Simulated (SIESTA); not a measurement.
## A series of single points on HfO2

System: HfO2 (P2₁/c, 12 atoms in the cell).
Method: Kohn-Sham DFT of a periodic cell, PBE, PseudoDojo 0.4 standard, converted to PSML, no spin polarisation (SIESTA 5.4.2).

The 7 runs differ only in the geometry, by an even scaling of the cell at fixed fractional positions. The structure derives from an entry of the Crystallography Open Database.

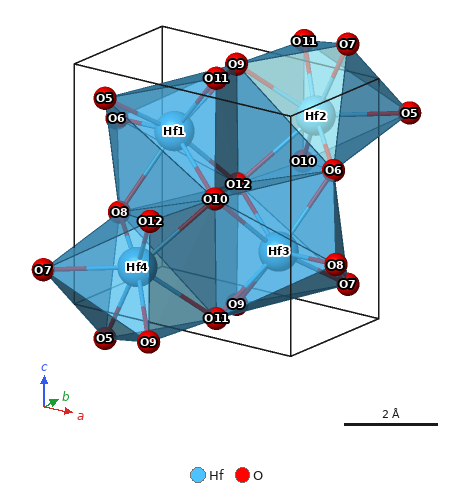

Figure 1. The structure of run 4 (polyhedral view of the cell of the calculation, seen slightly off an axis; polyhedra are completed across the faces of the cell; atoms are numbered from 1 in the order of the input). An atom can appear more than once, as a periodic image.

**Input of run 4**
```
SystemName                      HfO2
SystemLabel                     HfO2
NumberOfSpecies                 2
NumberOfAtoms                   12
%block ChemicalSpeciesLabel
  1  72 Hf
  2   8 O
%endblock ChemicalSpeciesLabel

LatticeConstant                 1.0 Ang
%block LatticeVectors
     5.1180000000     0.0000000000     0.0000000000
     0.0000000000     5.1857000000     0.0000000000
    -0.8586630598     0.0000000000     5.2138671406
%endblock LatticeVectors
AtomicCoordinatesFormat         Fractional
%block AtomicCoordinatesAndAtomicSpecies
     0.2755000000     0.4603000000     0.7080000000  1  Hf
     0.7245000000     0.9603000000     0.7920000000  1  Hf
     0.7245000000     0.5397000000     0.2920000000  1  Hf
     0.2755000000     0.0397000000     0.2080000000  1  Hf
     0.0742000000     0.1684000000     0.8467000000  2  O
     0.9258000000     0.6684000000     0.6533000000  2  O
     0.9258000000     0.8316000000     0.1533000000  2  O
     0.0742000000     0.3316000000     0.3467000000  2  O
     0.4487000000     0.7419000000     0.9801000000  2  O
     0.5513000000     0.2419000000     0.5199000000  2  O
     0.5513000000     0.2581000000     0.0199000000  2  O
     0.4487000000     0.7581000000     0.4801000000  2  O
%endblock AtomicCoordinatesAndAtomicSpecies

%block kgrid.MonkhorstPack
    5   0   0  0.0
    0   5   0  0.0
    0   0   5  0.0
%endblock kgrid.MonkhorstPack
XC.Functional                   GGA
XC.Authors                      PBE
PAO.BasisSize                   DZP
PAO.EnergyShift                 0.003 Ry
Mesh.Cutoff                     800 Ry
OccupationFunction              FD
ElectronicTemperature           0.05 eV
MaxSCFIterations                120
SCF.MustConverge                false
SCF.Mixer.Method                Pulay
SCF.Mixer.Weight                0.25
SCF.Mixer.History               8
SCF.DM.Tolerance                5.0e-05
SCF.H.Tolerance                 1.0e-03 eV
WriteForces                     true
Charge.Mulliken                 end
Charge.Hirshfeld                end
Charge.Voronoi                  end
SaveRho                         true
SaveElectrostaticPotential      true
%block PAO.Basis
  Hf 5
  n=5 0 2
    3.241 0.000
  n=6 0 2
    8.163 0.000
  n=5 1 2
    3.929 0.000
  n=6 1 1
    8.163
  n=5 2 2
    7.906 0.000
%endblock PAO.Basis
```

Command:
```bash
siesta < HfO2.fdf > HfO2.out 2>&1
```

Lattice vectors (Å) and fractional positions of run 4:
```
   5.118000    0.000000    0.000000
   0.000000    5.185700    0.000000
  -0.858663    0.000000    5.213867
Hf  0.275500  0.460300  0.708000
Hf  0.724500  0.960300  0.792000
Hf  0.724500  0.539700  0.292000
Hf  0.275500  0.039700  0.208000
O   0.074200  0.168400  0.846700
O   0.925800  0.668400  0.653300
O   0.925800  0.831600  0.153300
O   0.074200  0.331600  0.346700
O   0.448700  0.741900  0.980100
O   0.551300  0.241900  0.519900
O   0.551300  0.258100  0.019900
O   0.448700  0.758100  0.480100
```

Run 5 has the same physical settings and fractional positions; its lattice vectors (Å) are:
```
   5.151895    0.000000    0.000000
   0.000000    5.220043    0.000000
  -0.864350    0.000000    5.248397
```

**Results, with one run withheld**

| run | volume per atom (Å³) | free energy per atom, from the lowest run given (meV) | pressure (GPa) | gap on the mesh (eV) |
| --- | --- | --- | --- | --- |
| 1 | 10.840 | 86.41 | 27.27 | 4.21 |
| 2 | 11.070 | 52.16 | 20.45 | 4.14 |
| 3 | 11.301 | 27.25 | 14.27 | 4.07 |
| 4 | 11.532 | 10.80 | 8.71 | 4.00 |
| 5 | 11.762 | ? | ? | ? |
| 6 | 11.993 | 0.00 | −0.86 | 3.86 |
| 7 | 12.223 | 4.25 | −4.96 | 3.80 |

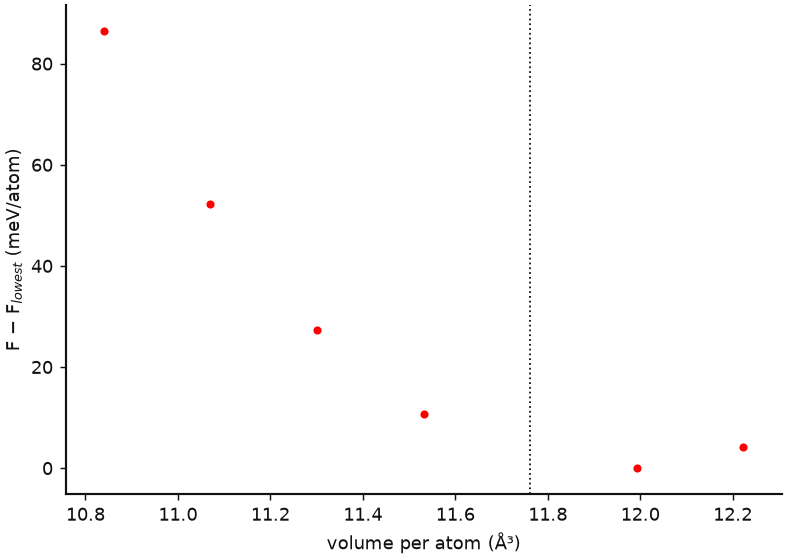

Figure 2. Free energy per atom of the runs given; the dotted line marks run 5.

What should run 5 give?

A cubic polynomial in V^(−2/3) (the Birch–Murnaghan form), fitted to the 6 runs given, misses them by at most 0.03 meV per atom. With x = V^(−2/3) − 0.19655 Å⁻², it reads F = 14.038 + 5451.9 x + 5.2816e+05 x² + 5.0519e+05 x³ (meV per atom). At run 5 it gives 1.99 meV per atom, and the run itself gives 1.96. The slope of the fit gives a pressure −dF/dV of 3.67 GPa there, and the run prints 3.68 GPa. The fit has its minimum at 11.947 Å³ per atom, where V d²F/dV² gives 227 GPa. Cell shape and fractional positions are held, so this is the stiffness under even scaling; the relaxed bulk modulus wasn't computed. The gap on the mesh goes, without turning, from 4.21 eV in run 1 to 3.80 eV in run 7; run 5 has 3.93 eV. These are gaps of this functional on this mesh, which can miss the band edges; they aren't the measured gap.

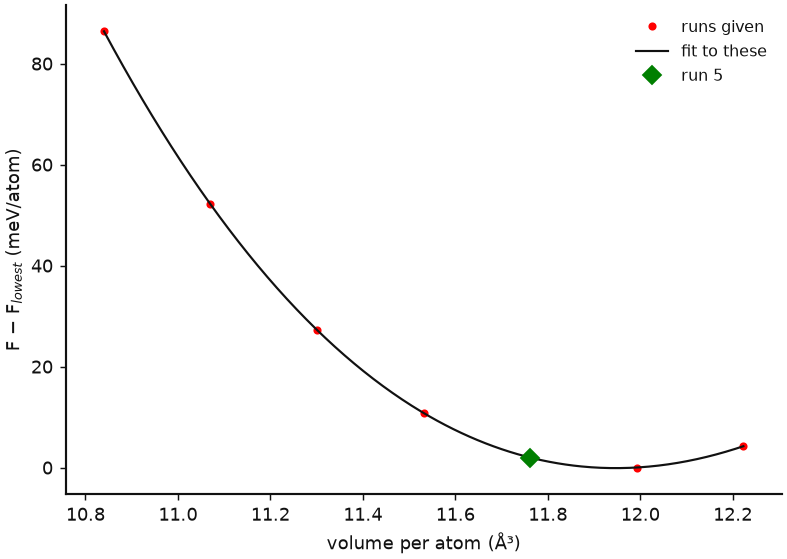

Figure 3. The fit and the withheld run.

**Some lines of the output (run 5)**
```
[...]
outcell: Cell volume (Ang**3)        :    141.1457
stepf: Fermi-Dirac step function
siesta: Etot    =     -9730.418604
siesta: FreeEng =     -9730.418604
        iscf     Eharris(eV)        E_KS(eV)     FreeEng(eV)     dDmax    Ef(eV) dHmax(eV)
siesta: E_KS(eV) =            -9760.8962
siesta: E_KS - E_eggbox =     -9760.8962
siesta: Etot    =     -9760.896206
siesta: FreeEng =     -9760.896206
siesta:         Fermi =      -5.156641
siesta: Cell volume =        141.145749 Ang**3
    Orbital volume contribution        =           8.513855 eV
```

Notes: Points of doubt noted for this run: mulliken charges of long orbitals. Spin–orbit coupling is left out, which matters for Hf. With a small basis of atomic orbitals these values can differ much from converged plane-wave results.

Run times: 7 timed runs behind this (PBE single point; inputs of 12 atoms) took 2.8 to 3.7 min of wall time each (median 3.1 min), on one thread of Intel Xeon 6975P-C (Granite Rapids). The hosts were shared, so the times are rough.
